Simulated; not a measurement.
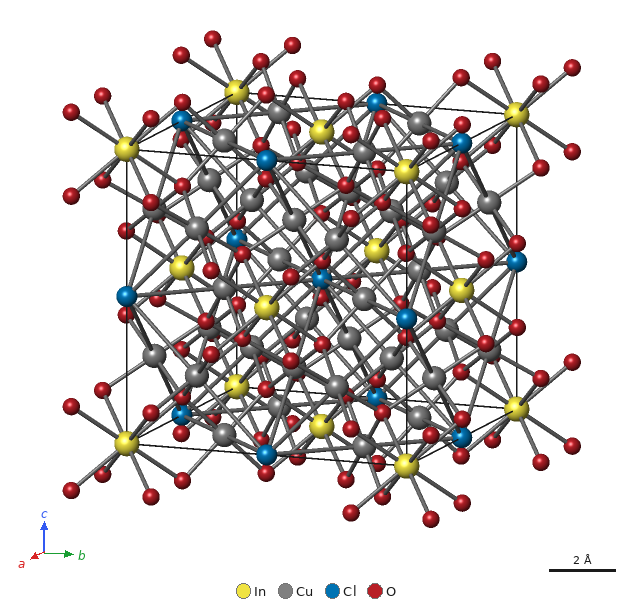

Structure drawing (ball-and-stick), viewed slightly off an axis. The wireframe shows the conventional unit cell. Some atoms of the next cells are drawn as well.

The cell measures a = 9.225 Å, b = 9.225 Å, c = 9.225 Å, α = 90.00°, β = 90.00°, γ = 90.00°.

The composition is InCu6ClO8.

Which of the Bravais lattices applies?

Answer. Face-centred cubic.

To which atoms is each In bonded?

Answer. Each In has eight O in a cubic arrangement at about 2.3 Å.

Is the bonded network molecular, chain-like, layered or three-dimensional?

Answer. The bonds build a three-dimensional framework.

The starting point was a structure listed in the Materials Project. Earlier steps of the study may have refined or changed the cell and positions. An electronic-structure calculation with the program was run on it.

The run behind this (16 atoms in its input) took 15 s on one thread of Arm Neoverse V2. The host was shared, and the program was a development build.
